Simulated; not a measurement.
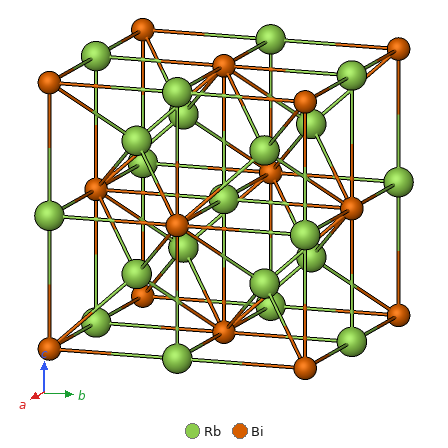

System: Rb₃Bi, space group Fm-3m (No. 225) (cell built by us, not taken from a database). The picture shows the conventional cell.

Input of the run:
```
crystal:
  lattice:
    - [0.0, 4.5785032674, 4.5785032674]
    - [4.5785032674, 0.0, 4.5785032674]
    - [4.5785032674, 4.5785032674, 0.0]
  atoms:
    - { symbol: Rb, position: [0.25, 0.25, 0.25] }
    - { symbol: Rb, position: [0.5, 0.5, 0.5] }
    - { symbol: Rb, position: [0.75, 0.75, 0.75] }
    - { symbol: Bi, position: [0.0, 0.0, 0.0] }
basis:
  ecutwfc: 420
kpoints:
  mp_grid: { grid: [10, 10, 10] }
hamiltonian:
  xc: pbe
scf:
  occupations: { method: fermi_dirac, width: 0.15 }
output:
  eigenvalues: true
phonons:
  method: dfpt
  eigenvectors: true
```

Run as:
```bash
dft run input.yaml --threads 1 --pin off --max-ram 2560MiB --backend cpu --events-out ev --progress --plain --runs-dir out
```

Method: harmonic phonon frequencies at the zone centre with atoms at rest in the given cell, without the long-range term of polar modes, the three translations left out, imaginary frequencies are negative; plane waves with PAW datasets, Γ-centred k mesh. Level: PBE, no spin polarisation.

| setting | value |
| --- | --- |
| wave cutoff | 420 eV |
| k mesh | 10×10×10 |
| occupations | Fermi–Dirac |
| smearing width | 0.15 eV |
| pressure | 0 GPa |
| phonon method | linear response |

What does the calculation give for the zone-centre optical phonon frequencies (the three acoustic modes are left out)?

No frequency is imaginary, so the structure is stable to these displacements (zone-boundary modes weren't tested here). The highest mode lies at 69.0 cm⁻¹. The optical modes lie at 35.0 (×3), 67.9 (×3), 69.0 (×3) cm⁻¹.

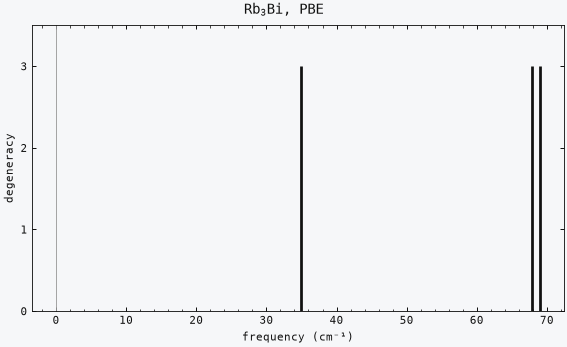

Caveats: bands taken in; metal sensitive to the k mesh.

The PBE phonon run behind this needed 7.8 min on one thread of Intel Xeon at 2.5 GHz (Skylake/Cascade Lake), with a peak memory of 1.9 GiB. The host was shared with other jobs. The program was a development build.
